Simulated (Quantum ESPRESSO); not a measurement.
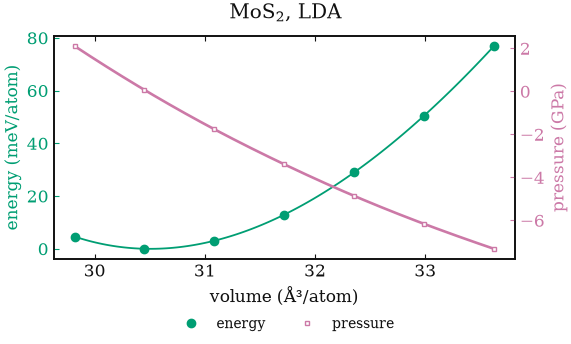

The figure shows the energy and pressure against volume for MoS₂, space group P-3m1 (No. 164).

Cell as given: a = 3.185 Å, b = 3.185 Å, c = 21.671 Å, α = 90.00°, β = 90.00°, γ = 120.00°; 6 atoms.

Calculation (Quantum ESPRESSO 7.5): plane-wave DFT, no spin polarisation; energies at scaled volumes of the given cell, shape and fractions fixed, counted from the fit's minimum, third-order Birch-Murnaghan fit. Level: LDA.

- k mesh: 10×10×2
- occupations: Fermi–Dirac
- smearing width: 0.05 eV
- potentials: GBRV 1.5 LDA
- wave cutoff: 612.3 eV
- density cutoff: 4898 eV

Q: How stiff is the solid, and where is its volume at rest?

A: A third-order Birch–Murnaghan fit gives V0 = 30.50 Å³/atom, B0 = 92.1 GPa and B′ = 4.4.

Q: How does the pressure vary with volume?

A: It falls from 2.11 GPa at volume 29.82 Å³/atom to −7.32 GPa at 33.62 Å³/atom, and changes sign near 30.48 Å³/atom.

Caveats: the atomic fractions, and in a volume scan the shape, are frozen while scaling, which makes layered, chain and framework solids too stiff.

The computed values:

```csv
volume (Å³/atom),energy (meV/atom),pressure (GPa)
29.82,4.64,2.11
30.45,0.03,0.07
31.09,3.08,-1.76
31.72,12.98,-3.39
32.36,29.01,-4.86
32.99,50.52,-6.16
33.62,76.92,-7.32
```

Run time: the LDA equation of state behind this (6 atoms in its input) needed 13 min of wall time on 2 MPI ranks of Arm Neoverse V1. Launch command: `OMP_NUM_THREADS=1 mpirun -n 2 pw.x -nk 2 -in pw.in > pw.out`. The host was shared with other jobs, which can slow a run.
